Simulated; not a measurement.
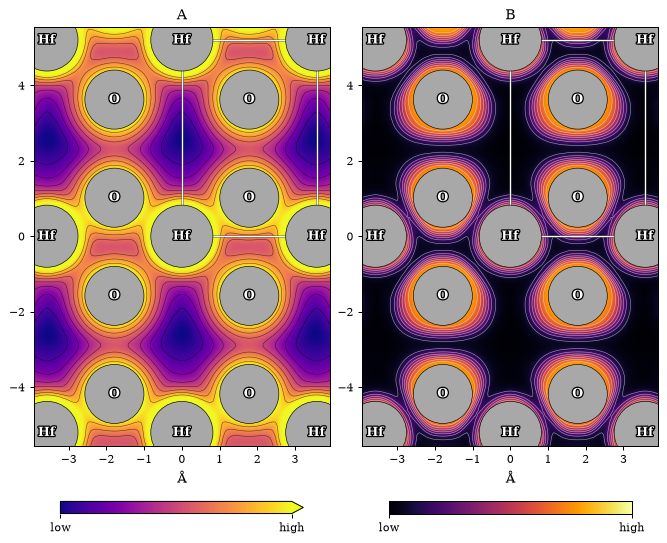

HfO$_{2}$: 2 fields on the (100) plane of the conventional cell, with unlabelled colour scales. Grey discs cover the atomic cores.

Space group P4₂/nmc; a cell that goes back to a database of computed crystals (as listed there, or changed since), not necessarily the ambient phase.

These are results of DFT r2SCAN, scalar-relativistic, plane waves, PAW, not measurements.

Match the panels to the quantities (electron localisation function and valence pseudo-density).

Panel A: valence pseudo-density. Panel B: electron localisation function. From the grid: Hf–O (2.06 Å): the density is about 0.82 e/Å³ at the midpoint; the ELF peaks at about 0.85 in the valence shell of O, 0.6 Å from its nucleus, and drops to about 0.20 between the two atoms: no localised pair shows between them. Hf–O (2.39 Å): ρ is about 0.33 e/Å³ halfway; the ELF is about 0.10 at the midpoint: no localised pair shows between them.

A run of the r2SCAN cell relaxation behind this (6 atoms in its input) needed 32 s of wall time on one thread of AMD EPYC 9R45 (Zen 5), with a peak memory of 0.62 GiB. The host was shared with other jobs. The program was a development build.
